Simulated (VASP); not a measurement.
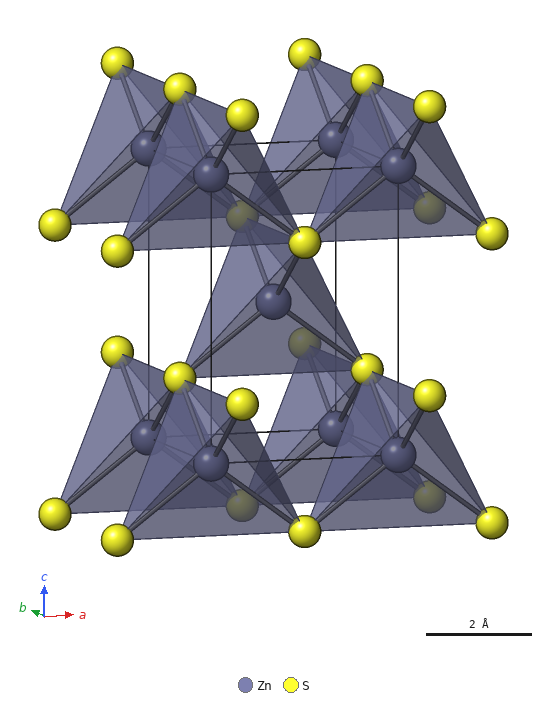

**Figure 1.** The input geometry (polyhedral view of the cell 2 times as large as that of the calculation, set on its symmetry axes, seen slightly off an axis; polyhedra are completed across the faces of the cell).

**Efg calculation, with input and output: ZnS**

System: ZnS (I-4m2, 2 atoms in the cell).
Method: Kohn-Sham DFT of a periodic cell, PBE, VASP PAW PBE potentials, recommended, no spin polarisation (VASP 6.6.1).

The structure derives from an entry of the Crystallography Open Database. It belongs to a series of runs on one base structure; here: z stretched by +3 % at fixed volume, PAW files.

**OSZICAR**
```
N       E                     dE             d eps       ncg     rms          rms(c)
DAV:   1     0.896095918624E+02    0.89610E+02   -0.89330E+03  2408   0.134E+03
DAV:   2    -0.143760991956E+01   -0.91047E+02   -0.85131E+02  2680   0.259E+02
DAV:   3    -0.720999656328E+01   -0.57724E+01   -0.57464E+01  3048   0.639E+01
DAV:   4    -0.726959943734E+01   -0.59603E-01   -0.59592E-01  2944   0.673E+00
DAV:   5    -0.727029480629E+01   -0.69537E-03   -0.69536E-03  3080   0.694E-01    0.683E+00
RMM:   6    -0.686886454623E+01    0.40143E+00   -0.72223E-01  2841   0.771E+00    0.549E+00
RMM:   7    -0.684102292935E+01    0.27842E-01   -0.18319E-01  2948   0.395E+00    0.257E+00
RMM:   8    -0.684189471428E+01   -0.87178E-03   -0.33513E-02  3233   0.136E+00    0.109E+00
RMM:   9    -0.684141583443E+01    0.47888E-03   -0.78060E-03  2869   0.944E-01    0.232E-01
RMM:  10    -0.684149470929E+01   -0.78875E-04   -0.20233E-03  3283   0.410E-01    0.877E-02
RMM:  11    -0.684160365060E+01   -0.10894E-03   -0.59307E-04  2744   0.202E-01    0.121E-01
RMM:  12    -0.684160901891E+01   -0.53683E-05   -0.14721E-04  3027   0.939E-02    0.243E-02
RMM:  13    -0.684161214754E+01   -0.31286E-05   -0.27649E-05  3085   0.436E-02    0.222E-02
RMM:  14    -0.684161294817E+01   -0.80063E-06   -0.85695E-06  2990   0.250E-02    0.131E-02
RMM:  15    -0.684161311790E+01   -0.16973E-06   -0.16928E-06  3118   0.121E-02    0.875E-03
RMM:  16    -0.684161314312E+01   -0.25229E-07   -0.69617E-07  3004   0.869E-03    0.387E-03
RMM:  17    -0.684161320304E+01   -0.59914E-07   -0.17652E-07  2837   0.338E-03    0.906E-04
RMM:  18    -0.684161321387E+01   -0.10830E-07   -0.31427E-08  2101   0.145E-03    0.607E-04
RMM:  19    -0.684161321673E+01   -0.28597E-08   -0.85156E-09  1719   0.824E-04
   1 F= -.68416132E+01 E0= -.68416132E+01  d E =-.114897E-13
```

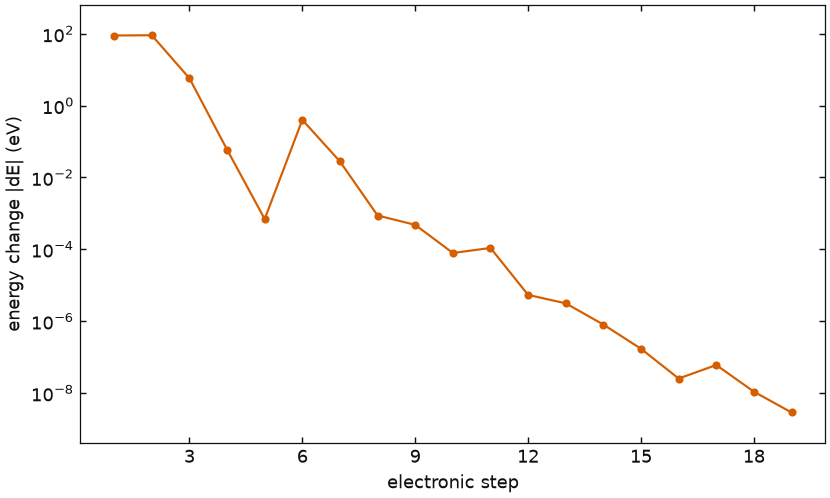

**Figure 2.** Convergence of the self-consistent field: energy change |dE| against the electronic step. It takes 19 electronic steps. The density is held fixed in the first few steps, and dE rises again when its update begins.

**Parts of OUTCAR**
```
SYSTEM = ZnS
   EDIFF = 1E-8
   ENCUT = 520
   GGA = PE
   ISIF = 2
   ISMEAR = -1
   LASPH = .TRUE.
   LREAL = .FALSE.
   NELM = 100
   PREC = Accurate

 ion  position               nearest neighbor table
   1  0.000  0.000  0.000-   2 2.34   2 2.34   2 2.34   2 2.34
   2  0.750  0.750  0.750-   1 2.34   1 2.34   1 2.34   1 2.34

  LATTYP: Found a body centered tetragonal cell.
 ALAT       =     3.7688378944
 C/A-ratio  =     1.4783281097

  Lattice vectors:

 A1 = (  -2.6649708323,   0.0000000000,   2.7857895000)
 A2 = (   2.6649708323,   0.0000000000,   2.7857895000)
 A3 = (   0.0000000000,   2.6649708323,  -2.7857895000)

Analysis of symmetry for initial positions (statically):
=====================================================================
 Subroutine PRICEL returns:
 Original cell was already a primitive cell.

 Routine SETGRP: Setting up the symmetry group for a
 body centered tetragonal supercell.

 Subroutine GETGRP returns: Found  8 space group operations
 (whereof  8 operations were pure point group operations)
 out of a pool of 16 trial point group operations.

The static configuration has the point symmetry D_2d.

Analysis of symmetry for dynamics (positions and initial velocities):
=====================================================================
 Subroutine PRICEL returns:
 Original cell was already a primitive cell.

 Routine SETGRP: Setting up the symmetry group for a
 body centered tetragonal supercell.

 Subroutine GETGRP returns: Found  8 space group operations
 (whereof  8 operations were pure point group operations)
 out of a pool of 16 trial point group operations.

The dynamic configuration has the point symmetry D_2d.

 Subroutine INISYM returns: Found  8 space group operations
 (whereof  8 operations are pure point group operations),
 and found     1 'primitive' translations

----------------------------------------------------------------------------------------

                                     Primitive cell

  volume of cell :      39.5697

  direct lattice vectors                    reciprocal lattice vectors
     0.000000000  2.664970832  2.785789500    -0.187619314  0.187619314  0.179482333
     2.664970832  0.000000000  2.785789500     0.187619314 -0.187619314  0.179482333
     2.664970832  2.664970832  0.000000000     0.187619314  0.187619314 -0.179482333

  length of vectors
     3.855216294  3.855216294  3.768837894     0.320337201  0.320337201  0.320337201

  position of ions in fractional coordinates (direct lattice)
     0.000000000  0.000000000  0.000000000
     0.750000000  0.750000000  0.750000000

  ion indices of the primitive-cell ions
   primitive index   ion index
                 1           1
                 2           2

----------------------------------------------------------------------------------------

 KPOINTS: k-points

Automatic generation of k-mesh.
 Grid dimensions read from file:
 generate k-points for:    9    9    9

 Generating k-lattice:

  Cartesian coordinates                     Fractional coordinates (reciprocal lattice)
    -0.020846590  0.020846590  0.019942481     0.111111111  0.000000000  0.000000000
     0.020846590 -0.020846590  0.019942481     0.000000000  0.111111111  0.000000000
     0.020846590  0.020846590 -0.019942481     0.000000000  0.000000000  0.111111111

  Length of vectors
     0.035593022  0.035593022  0.035593022

  Shift w.r.t. Gamma in fractional coordinates (k-lattice)
     0.000000000  0.000000000  0.000000000

 Subroutine IBZKPT returns following result:
 ===========================================

 Found     75 irreducible k-points:

 Following reciprocal coordinates:
            Coordinates               Weight
  0.000000  0.000000  0.000000      1.000000
  0.111111 -0.000000  0.000000      8.000000
  0.222222  0.000000  0.000000      8.000000
  0.333333 -0.000000  0.000000      8.000000
  0.444444  0.000000  0.000000      8.000000
  0.111111  0.111111  0.000000      2.000000
  0.222222  0.111111  0.000000      8.000000
  0.333333  0.111111  0.000000      8.000000
  0.444444  0.111111  0.000000      8.000000
 -0.444444  0.111111  0.000000      8.000000
 -0.333333  0.111111  0.000000      8.000000
 -0.222222  0.111111  0.000000      8.000000
 -0.111111  0.111111  0.000000      4.000000
  0.222222  0.222222  0.000000      2.000000
  0.333333  0.222222  0.000000      8.000000
  0.444444  0.222222  0.000000      8.000000
 -0.444444  0.222222  0.000000      8.000000
 -0.333333  0.222222  0.000000      8.000000
 -0.222222  0.222222  0.000000      4.000000
  0.333333  0.333333  0.000000      2.000000
  0.444444  0.333333  0.000000      8.000000
 -0.444444  0.333333  0.000000      8.000000
 -0.333333  0.333333  0.000000      4.000000
  0.444444  0.444444  0.000000      2.000000
 [... further k-points ...]
   k-points           NKPTS =     75   k-points in BZ     NKDIM =     75   number of bands    NBANDS=     16
   number of dos      NEDOS =    301   number of ions     NIONS =      2
   total plane-waves  NPLWV =  25200
   dimension x,y,z NGX =    30 NGY =   30 NGZ =   28
   dimension x,y,z NGXF=    60 NGYF=   60 NGZF=   56
   ions per type =               1   1
   NGX,Y,Z   is equivalent  to a cutoff of  12.94, 12.94, 12.35 a.u.
   NGXF,Y,Z  is equivalent  to a cutoff of  25.87, 25.87, 24.70 a.u.
 SYSTEM =  ZnS
   PREC   = accura    normal or accurate (medium, high low for compatibility)
   ISTART =      0    job   : 0-new  1-cont  2-samecut
   ICHARG =      2    charge: 1-file 2-atom 10-const
   ISPIN  =      1    spin polarized calculation?
   LNONCOLLINEAR =      F non collinear calculations
   LSORBIT =      F    spin-orbit coupling
   LASPH  =      T    aspherical Exc in radial PAW
   ENCUT  =  520.0 eV  38.22 Ry    6.18 a.u.   7.17  7.17  7.01*2*pi/ulx,y,z
   NELM   =    100;   NELMIN=  2; NELMDL= -5     # of ELM steps
   EDIFF  = 0.1E-07   stopping-criterion for ELM
   LREAL  =      F    real-space projection
   EDIFFG = 0.1E-06   stopping-criterion for IOM
   NSW    =      0    number of steps for IOM
   IBRION =     -1    ionic relax: 0-MD 1-quasi-New 2-CG
   NFREE  =      0    steps in history (QN), initial steepest desc. (CG)
   ISIF   =      2    stress and relaxation
   ISYM   =      2    0-nonsym 1-usesym 2-fastsym
   POTIM  = 0.5000    time-step for ionic-motion
   TEBEG  =    0.0;   TEEND  =   0.0 temperature during run
   PSTRESS=    0.0 pullay stress
   NELECT =      18.0000    total number of electrons
   NUPDOWN=      -1.0000    fix difference up-down
   EMIN   =  10.00;   EMAX   =-10.00  energy-range for DOS
   EFERMI =   0.00;   METHOD = LEGACY
   ISMEAR =    -1;   SIGMA  =   0.01  broadening in eV -4-tet -1-fermi 0-gaus
   EFERMI_NEDOS =   21; number of points for ismear=-14 and -15
   IALGO  =     68    algorithm
   IMIX   =      4    mixing-type and parameters
     AMIX     =   0.40;   BMIX     =  1.00
     AMIX_MAG =   1.60;   BMIX_MAG =  1.00
  volume/ion in A,a.u.               =      19.78       133.51
  Fermi-wavevector in a.u.,A,eV,Ry     =   1.259055  2.379268 21.568210  1.585219
  Thomas-Fermi vector in A             =   2.392634
   LORBIT       =      0    0 simple, 1 ext, 2 COOP (PROOUT), +10 PAW based schemes
   GGA     = PE    functional components
   LHFCALC =     F    Hartree Fock is set to
   AEXX    =    0.0000 exact exchange contribution
   IVDW    =     0    specifies the selected vdW correction
   LEPSILON=     F    determine dielectric tensor
   LRPA    =     F    only Hartree local field effects (RPA)
 non-spin polarized calculation
 RMM-DIIS sequential band-by-band and
  energy-cutoff  :      520.00
  volume of cell :       39.57
 maximum number of plane-waves:      1074
 NGX is ok and might be reduce to    30
   NGX = 15   NGY = 15   NGZ = 13

 number of electron      18.0000003 magnetization

 Free energy of the ion-electron system (eV)
  ---------------------------------------------------
  ext. energy  EPLUGINS =         0.00000000
  ---------------------------------------------------
  free energy    TOTEN  =        -6.84161322 eV

  energy without entropy =       -6.84161322  energy(sigma->0) =       -6.84161322

 E-fermi :   2.3883     XC(G=0):  -9.6181     alpha+bet : -8.0333

 val. band max:        2.1326495794   @ k =   0.0000   0.0000   0.0000
 cond. band min:       4.1714206421   @ k =   0.0000   0.0000   0.0000
 fundamental gap:      2.0387710628
 Fermi energy:         2.3883148590

 k-point     1 :       0.0000    0.0000    0.0000
  band No.  band energies     occupation
      1     -11.0369      2.00000
      2      -4.2640      2.00000
      3      -4.2361      2.00000
      4      -4.2361      2.00000
      5      -3.7602      2.00000
      6      -3.7478      2.00000
      7       1.9637      2.00000
      8       2.1326      2.00000
      9       2.1326      2.00000
     10       4.1714      0.00000
     11       8.4891      0.00000
     12       8.4925      0.00000
     13       8.4925      0.00000
     14      13.3827      0.00000
     15      13.9822      0.00000
     16      14.2122      0.00000

 k-point     2 :       0.1111   -0.0000    0.0000
  band No.  band energies     occupation
      1     -10.9444      2.00000
      2      -4.2553      2.00000
      3      -4.2286      2.00000
      4      -4.2188      2.00000
      5      -3.7604      2.00000
      6      -3.7503      2.00000
      7       1.1401      2.00000
      8       1.8988      2.00000
      9       2.0247      2.00000
     10       4.8798      0.00000
     11       8.3665      0.00000
     12       8.7051      0.00000
     13       8.7079      0.00000
     14      12.9767      0.00000
     15      13.6353      0.00000
     16      14.6384      0.00000

 k-point     3 :       0.2222    0.0000    0.0000
  band No.  band energies     occupation
      1     -10.6948      2.00000
      2      -4.2252      2.00000
      3      -4.1939      2.00000
      4      -4.1775      2.00000
      5      -3.7552      2.00000
      6      -3.7527      2.00000
      7      -0.3717      2.00000
      8       1.6010      2.00000
      9       1.7740      2.00000
     10       5.4993      0.00000
     11       8.6729      0.00000
     12       9.0830      0.00000
     13       9.1246      0.00000
     14      12.7943      0.00000
     15      13.1471      0.00000
     16      14.5224      0.00000

 k-point     4 :       0.3333   -0.0000    0.0000
  band No.  band energies     occupation
      1     -10.3780      2.00000
      2      -4.1712      2.00000
      3      -4.1372      2.00000
      4      -4.0800      2.00000
      5      -3.7459      2.00000
      6      -3.7370      2.00000
      7      -1.7994      2.00000
      8       1.3006      2.00000
      9       1.5184      2.00000
     10       5.4905      0.00000
     11       8.9671      0.00000
     12       9.2848      0.00000
     13       9.9380      0.00000
     14      13.5453      0.00000
     15      13.6565      0.00000
     16      14.1040      0.00000

 k-point     5 :       0.4444    0.0000    0.0000
  band No.  band energies     occupation
      1     -10.1471      2.00000
      2      -4.1530      2.00000
      3      -4.1164      2.00000
      4      -3.7535      2.00000
      5      -3.7342      2.00000
      6      -3.6993      2.00000
      7      -2.9048      2.00000
      8       1.1187      2.00000
      9       1.3639      2.00000
     10       5.3722      0.00000
     11       8.8768      0.00000
     12       9.2214      0.00000
     13      10.8311      0.00000
     14      14.0704      0.00000
     15      14.9446      0.00000
     16      15.2310      0.00000

 [... the levels of 18 k-points are left out ...]

 k-point    24 :       0.4444    0.4444    0.0000
  band No.  band energies     occupation
      1      -9.9004      2.00000
      2      -4.2795      2.00000
      3      -3.9129      2.00000
      4      -3.9129      2.00000
      5      -3.6862      2.00000
      6      -3.6407      2.00000
      7      -2.4746      2.00000
      8       0.0835      2.00000
      9       0.0835      2.00000
     10       5.7104      0.00000
     11       6.4805      0.00000
     12      12.4600      0.00000
     13      13.6647      0.00000
     14      13.6647      0.00000
     15      15.8416      0.00000
     16      17.1123      0.00000

 [... further k-points ...]

------------------------ aborting loop because EDIFF is reached ----------------------------------------

  FORCE on cell =-STRESS in cart. coord.  units (eV):
  Direction    XX          YY          ZZ          XY          YZ          ZX
  --------------------------------------------------------------------------------------
  -------------------------------------------------------------------------------------
  Total        0.5263027      0.5263027      0.0477972      0.0000000      0.0000000      0.0000000
  in kB       21.3099767     21.3099767      1.9353051      0.0000000      0.0000000      0.0000000
  external PRESSURE =      14.8517528 kB  Pullay stress =       0.0000000 kB

 VOLUME and BASIS-vectors are now :
 -----------------------------------------------------------------------------
  energy-cutoff  :      520.00
  volume of cell :       39.57
      direct lattice vectors                 reciprocal lattice vectors
     0.000000000  2.664970832  2.785789500    -0.187619314  0.187619314  0.179482333
     2.664970832  0.000000000  2.785789500     0.187619314 -0.187619314  0.179482333
     2.664970832  2.664970832  0.000000000     0.187619314  0.187619314 -0.179482333

 POSITION                                       TOTAL-FORCE (eV/Angst)
 -----------------------------------------------------------------------------------
      0.00000      0.00000      0.00000         0.000000      0.000000     -0.000000
      3.99746      3.99746      4.17868        -0.000000     -0.000000      0.000000
 -----------------------------------------------------------------------------------
    total drift:                               -0.000009     -0.000009     -0.000009

  FREE ENERGIE OF THE ION-ELECTRON SYSTEM (eV)
  ---------------------------------------------------
  free  energy   TOTEN  =        -6.8416132167 eV

  energy  without entropy=       -6.8416132167  energy(sigma->0) =       -6.84161322

 Electric field gradients (V/A^2)
---------------------------------------------------------------------
 ion       V_xx      V_yy      V_zz      V_xy      V_xz      V_yz
---------------------------------------------------------------------
   1       3.856     3.856    -7.712    -0.005     0.006     0.006
   2      -4.756    -4.756     9.511     0.000    -0.000    -0.000
---------------------------------------------------------------------

 Electric field gradients after diagonalization (V/A^2)
 (convention: |V_zz| > |V_xx| > |V_yy|)
----------------------------------------------------------------------
 ion       V_xx      V_yy      V_zz     asymmetry (V_yy - V_xx)/ V_zz
----------------------------------------------------------------------
   1       3.861     3.851    -7.712       0.001
   2      -4.756    -4.755     9.511       0.000
----------------------------------------------------------------------

           NMR quadrupolar parameters

 Cq : quadrupolar parameter    Cq=e*Q*V_zz/h
 eta: asymmetry parameters     (V_yy - V_xx)/ V_zz
 Q  : nuclear electric quadrupole moment in mb (millibarn)
----------------------------------------------------------------------
 ion       Cq(MHz)       eta       Q (mb)
----------------------------------------------------------------------
   1      -0.019       0.001       1.000
   2       0.023       0.000       1.000
----------------------------------------------------------------------
```

**CONTCAR**
```
ZnS
   1.00000000000000
     0.0000000000000000    2.6649708322999999    2.7857894999999999
     2.6649708322999999    0.0000000000000000    2.7857894999999999
     2.6649708322999999    2.6649708322999999    0.0000000000000000
  Zn              S
     1     1
Direct
     0.0000000000000000    0.0000000000000000    0.0000000000000000
     0.7500000000000000    0.7500000000000000    0.7500000000000000

  0.00000000E+00  0.00000000E+00  0.00000000E+00
  0.00000000E+00  0.00000000E+00  0.00000000E+00
```

This output came from the following input.

**INCAR**
```
SYSTEM = ZnS
ALGO     = Fast           ! electronic algorithm
EDIFF    = 1E-8           ! SCF threshold, eV
ENCUT    = 520            ! plane-wave cutoff, eV
GGA      = PE             ! functional
ISIF     = 2              ! what is computed and relaxed
ISMEAR   = -1             ! smearing method
LASPH    = .TRUE.         ! aspherical terms in the spheres
LCHARG   = .FALSE.        ! write CHGCAR
LEFG     = .TRUE.       
LREAL    = .FALSE.        ! projectors in reciprocal space
LWAVE    = .FALSE.        ! write WAVECAR
NBANDS   = 16             ! bands
NELM     = 100            ! most SCF steps
PREC     = Accurate       ! precision mode
SIGMA    = 0.01           ! smearing width, eV
```

**KPOINTS**
```
k-points
0
G
  9 9 9
  0 0 0
```

**POSCAR**
```
ZnS
1.0
    0.0000000000      2.6649708323      2.7857895000
    2.6649708323      0.0000000000      2.7857895000
    2.6649708323      2.6649708323      0.0000000000
Zn S
1 1
Direct
    0.0000000000      0.0000000000      0.0000000000
    0.7500000000      0.7500000000      0.7500000000
```

Command:
```bash
cat potpaw_PBE.64/Zn/POTCAR potpaw_PBE.64/S/POTCAR > POTCAR
mpirun -np 1 vasp_std > vasp.out
```

**Results in brief**

| quantity | value |
| --- | --- |
| outcome | converged |
| space group (tolerance 0.01 Å) | I-4m2 (119) |
| electrons treated | 18 |
| free energy | −6.8416 eV |
| Fermi energy of the self-consistent step | 2.388 eV |
| gap on the k-point mesh | 2.04 eV |
| pressure | 1.49 GPa |
| largest force (length of the vector) | under 0.001 eV/Å |
| hardware | 1 thread of Intel Xeon @ 2.50GHz (Skylake/Cascade Lake), 64 GiB of memory available, shared host |
| wall time | 64 s |
| peak memory | 0.18 GiB |
